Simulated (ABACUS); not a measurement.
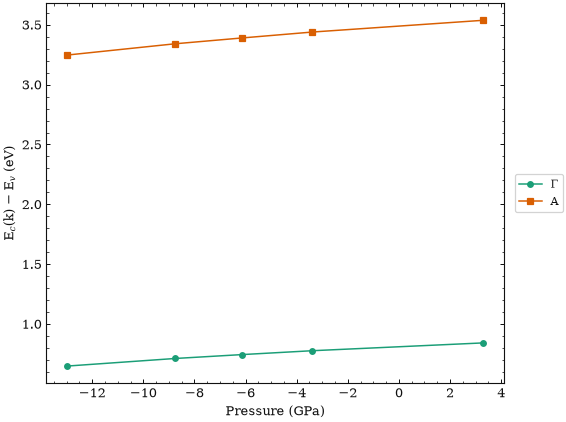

Lowest conduction level at each named k point, counted from the valence-band top at Γ.

System: wurtzite ZnO, space group P6_3mc (No. 186), 4 atoms in the cell. The cell is scaled at fixed shape and fractional positions. At 11.90 Å³/atom, a = 3.249 Å, c = 5.206 Å (hexagonal axes). ABACUS 3.10.1; LDA, GBRV ultrasoft 1.5 LDA, no spin polarisation, no spin-orbit coupling, 7×7×4 k mesh, 544 eV cutoff, Fermi-Dirac smearing of 0.05 eV.

### How does each level move from −13.0 GPa to 3.3 GPa?

Γ rises by 0.19 eV and A rises by 0.29 eV.

### What are the pressure coefficients?

Straight lines through the points have slopes of +12 at Γ and +18 at A (meV per GPa).

### Which of these conduction levels is lowest, and does that change?

The lowest is the one at Γ, over the whole range, so among these points the gap stays direct.

The values:
```
 pressure  Γ (eV)  A (eV)  volume (Å³/atom)
−13.0 GPa    0.65    3.25             12.61
 −8.7 GPa    0.71    3.34             12.14
 −6.1 GPa    0.74    3.39             11.90
 −3.4 GPa    0.78    3.44             11.66
  3.3 GPa    0.84    3.54             11.19
```

LDA, GGA and most meta-GGA functionals understate gaps.

Wall-clock times with 4 atoms in the input: LDA equation of state (4 runs), 13 to 14 s each; LDA band structure, 14 s. They ran on 4 MPI ranks of Intel Xeon Platinum 8488C (Sapphire Rapids). This isn't a like-for-like benchmark. The hosts were shared with other jobs.
